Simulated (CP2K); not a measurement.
**Energy of Ga₂AsP along an even scaling of the cell**

System: Ga₂AsP (4 atoms in the cell).
Method: Kohn-Sham DFT of a periodic cell, PBE, GTH-PBE with UZH-TZVP basis, no spin polarisation (CP2K 2026.2).

The 6 runs differ only in the geometry, by an even scaling of the cell at fixed fractional positions. The structure derives from a Materials Project entry.

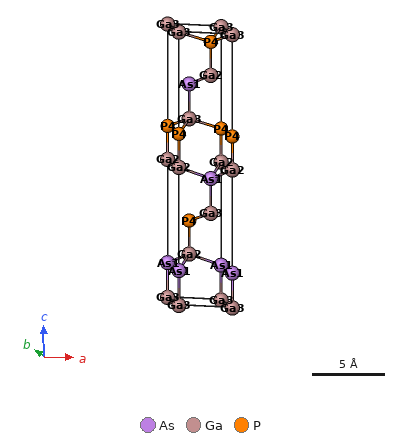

Figure 1. The structure of run 4 (ball-and-stick view of the cell 3 times as large as that of the calculation, set on its symmetry axes, seen slightly off an axis; atoms are numbered from 1 in the order of the input).

**Input of run 4**
```
&GLOBAL
  PROJECT ga2asp_eos
  RUN_TYPE ENERGY_FORCE
  PRINT_LEVEL LOW
&END GLOBAL
&FORCE_EVAL
  METHOD QS
  STRESS_TENSOR ANALYTICAL
  &DFT
    BASIS_SET_FILE_NAME BASIS_MOLOPT_UZH
    POTENTIAL_FILE_NAME POTENTIAL_UZH
    WFN_RESTART_FILE_NAME previous-RESTART.kp
    &MGRID
      CUTOFF 450
      REL_CUTOFF 60
      NGRIDS 4
    &END MGRID
    &QS
      METHOD GPW
      EPS_DEFAULT 1.0E-10
    &END QS
    &KPOINTS
      SCHEME MONKHORST-PACK 8 8 8
      GAMMA_CENTERED T
      SYMMETRY T
      SYMMETRY_BACKEND SPGLIB
    &END KPOINTS
    &SCF
      SCF_GUESS RESTART
      EPS_SCF 1.0E-6
      MAX_SCF 100
      ADDED_MOS 14
      CHOLESKY OFF
      EPS_EIGVAL 1.0E-7
      &DIAGONALIZATION ON
        ALGORITHM STANDARD
      &END DIAGONALIZATION
      &MIXING ON
        METHOD BROYDEN_MIXING
        ALPHA 0.4
        BETA 1.5
        NBUFFER 8
      &END MIXING
      &SMEAR ON
        METHOD FERMI_DIRAC
        ELECTRONIC_TEMPERATURE 580.23
      &END SMEAR
    &END SCF
    &XC
      &XC_FUNCTIONAL PBE
      &END XC_FUNCTIONAL
    &END XC
    &PRINT
      &KPOINTS ON
      &END KPOINTS
      &MULLIKEN ON
      &END MULLIKEN
      &MO ON
        ENERGIES T
        OCCUPATION_NUMBERS T
        &EACH
          QS_SCF 0
        &END EACH
        ADD_LAST NUMERIC
      &END MO
    &END PRINT
  &END DFT
  &SUBSYS
    &CELL
      A 6.8517046332 0.0000000000 0.0000000000
      B 5.7095147910 3.7877826273 0.0000000000
      C 5.7095147910 1.7216800540 3.3738872274
      PERIODIC XYZ
    &END CELL
    &COORD
      As  15.9881079902 4.8211463907 2.9523757887
      Ga  9.0898539778 2.7410070487 1.6785391257
      Ga  0.0446591556 0.0134667796 0.0082467925
      P   6.8511639356 2.0659395283 1.2651409748
    &END COORD
    &KIND As
      BASIS_SET TZVP-MOLOPT-PBE-GTH-q5
      POTENTIAL GTH-PBE-q5
    &END KIND
    &KIND Ga
      BASIS_SET TZVP-MOLOPT-PBE-GTH-q13
      POTENTIAL GTH-PBE-q13
    &END KIND
    &KIND P
      BASIS_SET TZVP-MOLOPT-PBE-GTH-q5
      POTENTIAL GTH-PBE-q5
    &END KIND
    &PRINT
      &ATOMIC_COORDINATES ON
      &END ATOMIC_COORDINATES
      &CELL ON
      &END CELL
      &SYMMETRY ON
      &END SYMMETRY
    &END PRINT
  &END SUBSYS
  &PRINT
    &FORCES ON
    &END FORCES
    &STRESS_TENSOR ON
    &END STRESS_TENSOR
  &END PRINT
&END FORCE_EVAL
```

Command:
```bash
OMP_NUM_THREADS=1 cp2k.psmp -i ga2asp_eos.inp -o ga2asp_eos.out
```

Lattice vectors (Å) and fractional positions of run 4:
```
   6.851705    0.000000    0.000000
   5.709515    3.787783    0.000000
   5.709515    1.721680    3.373887
As  0.875067  0.875067  0.875067
Ga  0.497509  0.497509  0.497509
Ga  0.002444  0.002444  0.002444
P   0.374980  0.374980  0.374980
```

Run 3 differs from it as follows:
```diff
-      A 6.8517046332 0.0000000000 0.0000000000
-      B 5.7095147910 3.7877826273 0.0000000000
-      C 5.7095147910 1.7216800540 3.3738872274
+      A 6.7609428917 0.0000000000 0.0000000000
+      B 5.6338831732 3.7376074131 0.0000000000
+      C 5.6338831732 1.6988736593 3.3291947170
-      As  15.9881079902 4.8211463907 2.9523757887
-      Ga  9.0898539778 2.7410070487 1.6785391257
-      Ga  0.0446591556 0.0134667796 0.0082467925
-      P   6.8511639356 2.0659395283 1.2651409748
+      As  15.7763200334 4.7572826274 2.9132668687
+      Ga  8.9694443832 2.7046980444 1.6563042013
+      Ga  0.0440675740 0.0132883907 0.0081375506
+      P   6.7604093564 2.0385728686 1.2483821674
```

**Results, with one run withheld**

```csv
run,volume per atom (Å³),"free energy per atom, from the lowest run given (meV)",pressure (GPa),gap on the mesh (eV)
1,20.174,68.11,9.64,1.30
2,20.603,45.14,7.54,1.21
3,21.032,?,?,?
4,21.890,6.11,2.46,0.81
5,22.320,1.36,1.12,0.67
6,22.749,0.00,−0.08,0.53
```

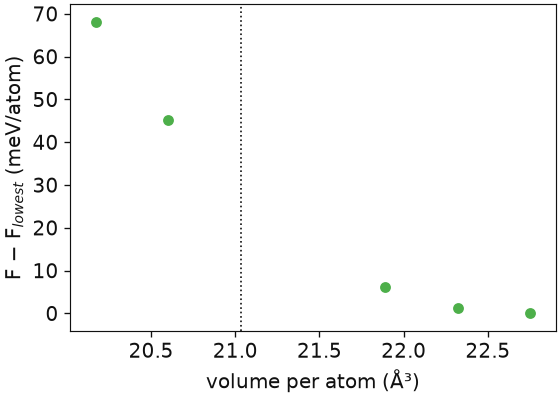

Figure 2. Free energy per atom of the runs given; the dotted line marks run 3.

Estimate the energy of run 3 from the others.

A cubic polynomial in V^(−2/3) (the Birch–Murnaghan form), fitted to the 5 runs given, misses them by at most 0.01 meV per atom. With x = V^(−2/3) − 0.12930 Å⁻², it reads F = 13.546 + 5907.4 x + 6.5479e+05 x² + 2.3833e+06 x³ (meV per atom). At run 3 it gives 27.52 meV per atom, and the run itself gives 27.52. The slope of the fit gives a pressure −dF/dV of 5.65 GPa there, and the run prints 5.65 GPa. The fit has its minimum at 22.717 Å³ per atom, where V d²F/dV² gives 60.6 GPa. Cell shape and fractional positions are held, so this is the stiffness under even scaling; the relaxed bulk modulus wasn't computed. The gap on the mesh goes, without turning, from 1.30 eV in run 1 to 0.53 eV in run 6; run 3 has 1.09 eV. These are gaps of this functional on this mesh, which can miss the band edges; they aren't the measured gap.

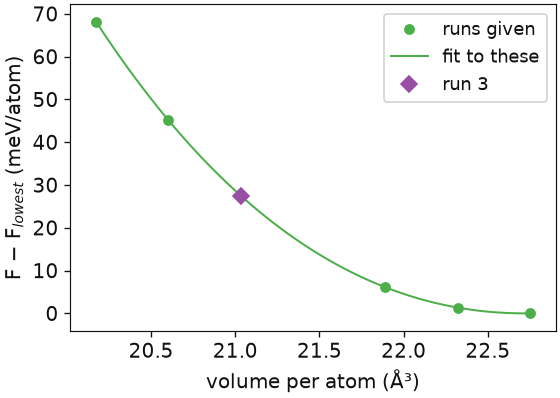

Figure 3. The fit and the withheld run.

**Some lines of the output (run 3)**
```
[...]
 CELL| Volume [angstrom^3]:                                            84.127919
 CELL_REF| Volume [angstrom^3]:                                        84.127919
                        Smear method:                                FERMI_DIRAC
  Step     Update method      Time    Convergence         Total energy    Change
  Fermi energy:                                                 0.19470799996773
  Total energy:                                              -162.14776896693181
  Total energy (extrapolated to T->0):                       -162.14776896321354
 MO| E(Fermi):            0.194708 a.u.          5.298274 eV
 MO| Band gap:            0.102512 a.u.          2.789505 eV
 MO| Band gap:            0.131596 a.u.          3.580907 eV
 MO| Band gap:            0.137570 a.u.          3.743457 eV
 MO| Band gap:            0.144175 a.u.          3.923201 eV
```

Cost: 6 timed runs behind this (PBE single point; inputs of 4 atoms) needed 3.3 to 4.4 min of wall time each (median 3.9 min), on one thread of Intel Xeon Platinum 8375C (Ice Lake). The hosts were shared, so the times are rough.
